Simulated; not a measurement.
## Geometry relaxation of Mo (part 3 of 3)

Mo (slab, 27 atoms in the cell); DFT PBE+D3(BJ), scalar-relativistic, plane waves, PAW, no spin polarisation; cutoff 420 eV, 3×3×1 k-mesh, Gaussian smearing of 0.1 eV. The structure derives from an entry of the Crystallography Open Database. The input holds or restrains some coordinates. It belongs to a series of runs on one base structure; here: clean slab, lower planes held.

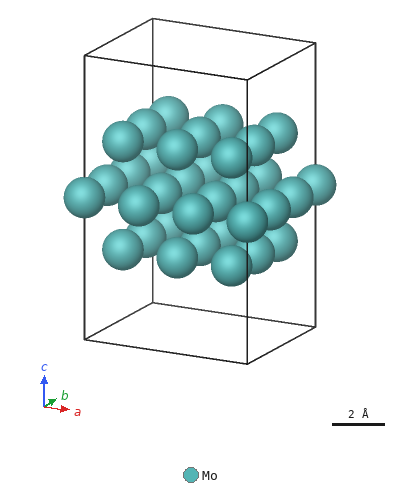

Fig. 1: The geometry at step 3 of the log (spheres-only view of the cell of the calculation, with the vacuum cut short, seen slightly off an axis).

The program's output, continued
```
  k-point 2: bands = ["-57.2849", "-57.2611", "-57.2611", "-57.1727", "-57.1355", "-57.1355", "-57.1295", "-57.1295", "-57.0717", "-56.9724", "-56.9437", "-56.9437", "-56.9391", "-56.9048", "-56.9048", "-56.8888", "-56.8837", "-56.8570", "-56.8570", "-56.8570", "-56.8570", "-56.8339", "-56.8339", "-56.8159", "-56.8159", "-56.7728", "-56.7500", "-32.0148", "-32.0148", "-31.9935", "-31.8722", "-31.8722", "-31.7774", "-31.7658", "-31.7658", "-31.7640", "-31.7640", "-31.6943", "-31.6558", "-31.6558",
      "-31.6215", "-31.5764", "-31.5558", "-31.4878", "-31.4878", "-31.4874", "-31.4874", "-31.4740", "-31.4684", "-31.4212", "-31.3873", "-31.3873", "-31.2723", "-31.2723", "-31.2296", "-31.1800", "-31.1800", "-31.1143", "-31.1143", "-31.0625", "-31.0625", "-31.0620", "-31.0458", "-31.0265", "-31.0265", "-31.0083", "-31.0049", "-31.0018", "-31.0018", "-30.9673", "-30.9673", "-30.8964", "-30.8935", "-30.8935", "-30.8898", "-30.8898", "-30.8846", "-30.8764", "-30.8646", "-30.8646",
      "-30.8627", "-30.8400", "-30.8383", "-30.7590", "-30.7558", "-30.7558", "-30.7316", "-30.7316", "-30.7051", "-30.7051", "-30.6383", "-30.6297", "-30.6238", "-30.6238", "-30.6228", "-30.6174", "-30.6174", "-30.5918", "-30.5918", "-30.5315", "-30.5315", "-30.5125", "-30.5004", "-30.5004", "-30.4961", "-30.4944", "-30.4944", "-30.4937", "-1.5667", "-1.2825", "-1.2825", "-1.0854", "-0.9162", "-0.6790", "-0.6790", "-0.5440", "-0.5440", "-0.5365", "-0.2363", "-0.2363",
      "-0.1908", "-0.1147", "-0.1147", "0.0162", "0.0162", "0.0608", "0.0840", "0.1388", "0.1388", "0.2090", "0.3654", "0.3654", "0.5685", "0.5685", "0.5830", "0.6838", "0.8258", "0.9619", "0.9619", "0.9837", "0.9894", "0.9894", "1.0116", "1.0116", "1.0341", "1.0341", "1.1556", "1.1789", "1.2151", "1.3309", "1.3309", "1.4804", "1.4804", "1.5340", "1.6193", "1.6993", "1.6993", "1.8149", "1.8149", "2.1784",
      "2.1784", "2.3488", "2.3507", "2.3831", "2.4371", "2.4371", "2.4707", "2.6267", "2.6322", "2.6322", "2.6645", "2.6645", "2.6744", "2.7397", "2.7397", "2.8861", "2.8861", "2.9407", "2.9407", "2.9741", "2.9741", "3.2519", "3.3529", "3.3604", "3.6315", "3.7146", "3.7146", "3.8823", "3.8823", "3.9141", "3.9141", "4.1501", "4.1501", "4.1566", "4.3549", "4.3549", "4.3697", "4.3697", "4.4108", "4.4108",
      "4.5374", "4.5374", "4.5852", "4.6228", "4.6305", "4.8304", "4.9028", "4.9028", "4.9218", "4.9218", "5.0845", "5.2868", "5.2868", "5.4135", "5.4135", "5.4527", "5.4527", "5.5193", "5.6990", "5.6990", "5.7271", "5.8242", "5.8915", "5.8915", "5.9582", "5.9866", "5.9866"]
  k-point 3: bands = ["-57.3066", "-57.2280", "-57.2262", "-57.2262", "-57.1491", "-57.1491", "-57.1091", "-57.1091", "-57.0785", "-56.9816", "-56.9356", "-56.9294", "-56.9294", "-56.9117", "-56.9117", "-56.9108", "-56.8717", "-56.8620", "-56.8620", "-56.8533", "-56.8533", "-56.8262", "-56.8262", "-56.8210", "-56.8210", "-56.7755", "-56.7486", "-31.9968", "-31.9706", "-31.9706", "-31.9299", "-31.9299", "-31.8335", "-31.7449", "-31.7449", "-31.7207", "-31.6884", "-31.6884", "-31.6761", "-31.6761",
      "-31.6168", "-31.6168", "-31.5702", "-31.5227", "-31.5133", "-31.5133", "-31.4714", "-31.4669", "-31.4669", "-31.4664", "-31.3131", "-31.2595", "-31.2595", "-31.2283", "-31.1940", "-31.1940", "-31.1910", "-31.1910", "-31.1831", "-31.0788", "-31.0788", "-31.0654", "-31.0416", "-31.0416", "-31.0335", "-31.0258", "-31.0193", "-31.0193", "-30.9677", "-30.9670", "-30.9670", "-30.9563", "-30.9563", "-30.9056", "-30.8939", "-30.8623", "-30.8583", "-30.8583", "-30.8560", "-30.8560",
      "-30.8280", "-30.7621", "-30.7621", "-30.7567", "-30.7567", "-30.7471", "-30.7408", "-30.7408", "-30.7027", "-30.7027", "-30.6680", "-30.6523", "-30.6523", "-30.6404", "-30.6196", "-30.6183", "-30.5931", "-30.5745", "-30.5745", "-30.5551", "-30.5551", "-30.5070", "-30.5070", "-30.5048", "-30.4940", "-30.4903", "-30.4903", "-30.4879", "-2.0287", "-1.2648", "-0.9523", "-0.8664", "-0.7595", "-0.7114", "-0.6899", "-0.6899", "-0.5955", "-0.5955", "-0.4826", "-0.4826",
      "-0.4133", "-0.2318", "-0.2318", "-0.0786", "-0.0131", "-0.0131", "0.0237", "0.3225", "0.3225", "0.3774", "0.3774", "0.4798", "0.7664", "0.7664", "0.8425", "0.8425", "0.8701", "0.8701", "1.0035", "1.0035", "1.0461", "1.0461", "1.0694", "1.0694", "1.1243", "1.1536", "1.1821", "1.2029", "1.2029", "1.3430", "1.3430", "1.5482", "1.5810", "1.5810", "1.8367", "1.9158", "1.9158", "1.9204", "1.9204", "1.9579",
      "1.9579", "2.0986", "2.1506", "2.1506", "2.1722", "2.5552", "2.6035", "2.6035", "2.6236", "2.6546", "2.6546", "2.6938", "2.7696", "2.7696", "2.9238", "2.9448", "3.1058", "3.1274", "3.1371", "3.1371", "3.2348", "3.2434", "3.2434", "3.2561", "3.2561", "3.5327", "3.5823", "3.7297", "3.7911", "3.7911", "3.8956", "4.0259", "4.0259", "4.0348", "4.1238", "4.1238", "4.2287", "4.2287", "4.2490", "4.3102",
      "4.5129", "4.5129", "4.5705", "4.5924", "4.6232", "4.8058", "4.8361", "4.8361", "4.9797", "5.1447", "5.2122", "5.2140", "5.2140", "5.2896", "5.3935", "5.3935", "5.5352", "5.5352", "5.5405", "5.5405", "5.6682", "5.6682", "5.6885", "5.6885", "5.8111", "5.8111", "6.0783"]
--- Relaxed structure (4 steps of the walk, 4 accepted, 0 SCFs on fresh bases) ---
  F+E_penalty+E_count = -133802.81555913 eV   max|allowed force component| = 7.624e-4 eV/Å
  atoms:
    - { symbol: Mo, position: [0.16666666666666669, 0.16666666666666666, 0.3916424459] }
    - { symbol: Mo, position: [0.16666666666666669, 0.5, 0.3916424459] }
    - { symbol: Mo, position: [0.16666666666666663, 0.8333333333333333, 0.3916424459] }
    - { symbol: Mo, position: [0.5000000000000001, 0.16666666666666666, 0.3916424459] }
    - { symbol: Mo, position: [0.5000000000000001, 0.5, 0.3916424459] }
    - { symbol: Mo, position: [0.5, 0.8333333333333333, 0.3916424459] }
    - { symbol: Mo, position: [0.8333333333333335, 0.16666666666666666, 0.3916424459] }
    - { symbol: Mo, position: [0.8333333333333335, 0.5, 0.3916424459] }
    - { symbol: Mo, position: [0.8333333333333335, 0.8333333333333333, 0.3916424459] }
    - { symbol: Mo, position: [0.33333333333333337, 0.3333333333333333, 0.4968376964918154] }
    - { symbol: Mo, position: [0.33333333333333337, 0.6666666666666666, 0.4968376964918154] }
    - { symbol: Mo, position: [0.3333333333333334, -4.676640298117362e-19, 0.4968376964918154] }
    - { symbol: Mo, position: [0.6666666666666667, 0.3333333333333333, 0.4968376964918154] }
    - { symbol: Mo, position: [0.6666666666666666, 0.6666666666666665, 0.4968376964918154] }
    - { symbol: Mo, position: [0.6666666666666667, -4.676640296602749e-19, 0.4968376964918154] }
    - { symbol: Mo, position: [-2.7755575615628914e-17, 0.3333333333333333, 0.4968376964918154] }
    - { symbol: Mo, position: [-5.551115123125783e-17, 0.6666666666666665, 0.4968376964918154] }
    - { symbol: Mo, position: [-1.5588800993342435e-19, -4.676640297932599e-19, 0.4968376964918154] }
    - { symbol: Mo, position: [0.5000000000000001, 0.5, 0.6020273054881631] }
    - { symbol: Mo, position: [0.5, 0.8333333333333333, 0.6020273054881631] }
    - { symbol: Mo, position: [0.5000000000000001, 0.16666666666666666, 0.6020273054881631] }
    - { symbol: Mo, position: [0.8333333333333335, 0.5, 0.6020273054881631] }
    - { symbol: Mo, position: [0.8333333333333335, 0.8333333333333333, 0.6020273054881631] }
    - { symbol: Mo, position: [0.8333333333333335, 0.16666666666666666, 0.6020273054881631] }
    - { symbol: Mo, position: [0.16666666666666669, 0.5, 0.6020273054881631] }
    - { symbol: Mo, position: [0.16666666666666663, 0.8333333333333333, 0.6020273054881631] }
    - { symbol: Mo, position: [0.16666666666666669, 0.16666666666666666, 0.6020273054881631] }
```

Trajectory as extended XYZ (Å, eV, eV/Å), 4 frames, from step=1 to step=4
```
27
Lattice="8.1325 0.0000 0.0000 -2.7108 7.6674 0.0000 0.0000 0.0000 20.4268" Properties=species:S:1:pos:R:3:forces:R:3 step=1 energy=-133802.50102
Mo    0.9036    1.2779    8.0000    0.0000   0.0000   0.5167
Mo    0.0000    3.8337    8.0000    0.0000   0.0000   0.5167
Mo   -0.9036    6.3895    8.0000    0.0000   0.0000   0.5167
Mo    3.6145    1.2779    8.0000    0.0000   0.0000   0.5167
Mo    2.7108    3.8337    8.0000    0.0000   0.0000   0.5167
Mo    1.8072    6.3895    8.0000    0.0000   0.0000   0.5167
Mo    6.3253    1.2779    8.0000    0.0000   0.0000   0.5167
Mo    5.4217    3.8337    8.0000    0.0000   0.0000   0.5167
Mo    4.5181    6.3895    8.0000    0.0000   0.0000   0.5167
Mo    1.8072    2.5558   10.2134    0.0000   0.0000   0.0000
Mo    0.9036    5.1116   10.2134    0.0000   0.0000   0.0000
Mo    2.7108    0.0000   10.2134    0.0000   0.0000   0.0000
Mo    4.5181    2.5558   10.2134    0.0000   0.0000   0.0000
Mo    3.6145    5.1116   10.2134    0.0000   0.0000   0.0000
Mo    5.4217    0.0000   10.2134    0.0000   0.0000   0.0000
Mo   -0.9036    2.5558   10.2134    0.0000   0.0000   0.0000
Mo   -1.8072    5.1116   10.2134    0.0000   0.0000   0.0000
Mo    0.0000    0.0000   10.2134    0.0000   0.0000   0.0000
Mo    2.7108    3.8337   12.4268    0.0000   0.0000  -0.5167
Mo    1.8072    6.3895   12.4268    0.0000   0.0000  -0.5167
Mo    3.6145    1.2779   12.4268    0.0000   0.0000  -0.5167
Mo    5.4217    3.8337   12.4268    0.0000   0.0000  -0.5167
Mo    4.5181    6.3895   12.4268    0.0000   0.0000  -0.5167
Mo    6.3253    1.2779   12.4268    0.0000   0.0000  -0.5167
Mo    0.0000    3.8337   12.4268    0.0000   0.0000  -0.5167
Mo   -0.9036    6.3895   12.4268    0.0000   0.0000  -0.5167
Mo    0.9036    1.2779   12.4268    0.0000   0.0000  -0.5167
27
Lattice="8.1325 0.0000 0.0000 -2.7108 7.6674 0.0000 0.0000 0.0000 20.4268" Properties=species:S:1:pos:R:3:forces:R:3 step=2 energy=-133802.71192
Mo    0.9036    1.2779    8.0000    0.0000   0.0000  -0.2290
Mo    0.0000    3.8337    8.0000    0.0000   0.0000  -0.2290
Mo   -0.9036    6.3895    8.0000    0.0000   0.0000  -0.2290
Mo    3.6145    1.2779    8.0000    0.0000   0.0000  -0.2290
Mo    2.7108    3.8337    8.0000    0.0000   0.0000  -0.2290
Mo    1.8072    6.3895    8.0000    0.0000   0.0000  -0.2290
Mo    6.3253    1.2779    8.0000    0.0000   0.0000  -0.2290
Mo    5.4217    3.8337    8.0000    0.0000   0.0000  -0.2290
Mo    4.5181    6.3895    8.0000    0.0000   0.0000  -0.2290
Mo    1.8072    2.5558   10.1282    0.0000   0.0000  -0.1838
Mo    0.9036    5.1116   10.1282    0.0000   0.0000  -0.1838
Mo    2.7108    0.0000   10.1282    0.0000   0.0000  -0.1838
Mo    4.5181    2.5558   10.1282    0.0000   0.0000  -0.1838
Mo    3.6145    5.1116   10.1282    0.0000   0.0000  -0.1838
Mo    5.4217    0.0000   10.1282    0.0000   0.0000  -0.1838
Mo   -0.9036    2.5558   10.1282    0.0000   0.0000  -0.1838
Mo   -1.8072    5.1116   10.1282    0.0000   0.0000  -0.1838
Mo    0.0000    0.0000   10.1282    0.0000   0.0000  -0.1838
Mo    2.7108    3.8337   12.2312    0.0000   0.0000   0.4121
Mo    1.8072    6.3895   12.2312    0.0000   0.0000   0.4121
Mo    3.6145    1.2779   12.2312    0.0000   0.0000   0.4121
Mo    5.4217    3.8337   12.2312    0.0000   0.0000   0.4121
Mo    4.5181    6.3895   12.2312    0.0000   0.0000   0.4121
Mo    6.3253    1.2779   12.2312    0.0000   0.0000   0.4121
Mo    0.0000    3.8337   12.2312    0.0000   0.0000   0.4121
Mo   -0.9036    6.3895   12.2312    0.0000   0.0000   0.4121
Mo    0.9036    1.2779   12.2312    0.0000   0.0000   0.4121
27
Lattice="8.1325 0.0000 0.0000 -2.7108 7.6674 0.0000 0.0000 0.0000 20.4268" Properties=species:S:1:pos:R:3:forces:R:3 step=3 energy=-133802.81465
Mo    0.9036    1.2779    8.0000    0.0000   0.0000   0.0095
Mo    0.0000    3.8337    8.0000    0.0000   0.0000   0.0095
Mo   -0.9036    6.3895    8.0000    0.0000   0.0000   0.0095
Mo    3.6145    1.2779    8.0000    0.0000   0.0000   0.0095
Mo    2.7108    3.8337    8.0000    0.0000   0.0000   0.0095
Mo    1.8072    6.3895    8.0000    0.0000   0.0000   0.0095
Mo    6.3253    1.2779    8.0000    0.0000   0.0000   0.0095
Mo    5.4217    3.8337    8.0000    0.0000   0.0000   0.0095
Mo    4.5181    6.3895    8.0000    0.0000   0.0000   0.0095
Mo    1.8072    2.5558   10.1508    0.0000   0.0000  -0.0461
Mo    0.9036    5.1116   10.1508    0.0000   0.0000  -0.0461
Mo    2.7108    0.0000   10.1508    0.0000   0.0000  -0.0461
Mo    4.5181    2.5558   10.1508    0.0000   0.0000  -0.0461
Mo    3.6145    5.1116   10.1508    0.0000   0.0000  -0.0461
Mo    5.4217    0.0000   10.1508    0.0000   0.0000  -0.0461
Mo   -0.9036    2.5558   10.1508    0.0000   0.0000  -0.0461
Mo   -1.8072    5.1116   10.1508    0.0000   0.0000  -0.0461
Mo    0.0000    0.0000   10.1508    0.0000   0.0000  -0.0461
Mo    2.7108    3.8337   12.2945    0.0000   0.0000   0.0368
Mo    1.8072    6.3895   12.2945    0.0000   0.0000   0.0368
Mo    3.6145    1.2779   12.2945    0.0000   0.0000   0.0368
Mo    5.4217    3.8337   12.2945    0.0000   0.0000   0.0368
Mo    4.5181    6.3895   12.2945    0.0000   0.0000   0.0368
Mo    6.3253    1.2779   12.2945    0.0000   0.0000   0.0368
Mo    0.0000    3.8337   12.2945    0.0000   0.0000   0.0368
Mo   -0.9036    6.3895   12.2945    0.0000   0.0000   0.0368
Mo    0.9036    1.2779   12.2945    0.0000   0.0000   0.0368
27
Lattice="8.1325 0.0000 0.0000 -2.7108 7.6674 0.0000 0.0000 0.0000 20.4268" Properties=species:S:1:pos:R:3:forces:R:3 step=4 energy=-133802.81556
Mo    0.9036    1.2779    8.0000    0.0000   0.0000   0.0007
Mo    0.0000    3.8337    8.0000    0.0000   0.0000   0.0007
Mo   -0.9036    6.3895    8.0000    0.0000   0.0000   0.0007
Mo    3.6145    1.2779    8.0000    0.0000   0.0000   0.0007
Mo    2.7108    3.8337    8.0000    0.0000   0.0000   0.0007
Mo    1.8072    6.3895    8.0000    0.0000   0.0000   0.0007
Mo    6.3253    1.2779    8.0000    0.0000   0.0000   0.0007
Mo    5.4217    3.8337    8.0000    0.0000   0.0000   0.0007
Mo    4.5181    6.3895    8.0000    0.0000   0.0000   0.0007
Mo    1.8072    2.5558   10.1488    0.0000   0.0000  -0.0008
Mo    0.9036    5.1116   10.1488    0.0000   0.0000  -0.0008
Mo    2.7108    0.0000   10.1488    0.0000   0.0000  -0.0008
Mo    4.5181    2.5558   10.1488    0.0000   0.0000  -0.0008
Mo    3.6145    5.1116   10.1488    0.0000   0.0000  -0.0008
Mo    5.4217    0.0000   10.1488    0.0000   0.0000  -0.0008
Mo   -0.9036    2.5558   10.1488    0.0000   0.0000  -0.0008
Mo   -1.8072    5.1116   10.1488    0.0000   0.0000  -0.0008
Mo    0.0000    0.0000   10.1488    0.0000   0.0000  -0.0008
Mo    2.7108    3.8337   12.2975    0.0000   0.0000   0.0001
Mo    1.8072    6.3895   12.2975    0.0000   0.0000   0.0001
Mo    3.6145    1.2779   12.2975    0.0000   0.0000   0.0001
Mo    5.4217    3.8337   12.2975    0.0000   0.0000   0.0001
Mo    4.5181    6.3895   12.2975    0.0000   0.0000   0.0001
Mo    6.3253    1.2779   12.2975    0.0000   0.0000   0.0001
Mo    0.0000    3.8337   12.2975    0.0000   0.0000   0.0001
Mo   -0.9036    6.3895   12.2975    0.0000   0.0000   0.0001
Mo    0.9036    1.2779   12.2975    0.0000   0.0000   0.0001
```

Results in brief

```tsv
quantity	value
outcome	converged under the restraints of the input
electrons treated	378
free energy	−133802.8156 eV
work function, top face	4.69 eV
work function, bottom face	4.69 eV
Fermi energy	3.934 eV
gap on the k-point mesh	none (metallic)
final volume	1273.73 Å³
work function (upper face)	4.69 eV
largest force (length of the vector) at the end, held atoms and coordinates included	0.001 eV/Å
hardware	8 threads of Intel Xeon (Granite Rapids), 32 GiB of memory available, shared host
wall time	43 s (CPU time 5.4 min)
peak memory	4.7 GiB
```

Warnings of the run: the exchange-correlation potential is rough where the density is thin.
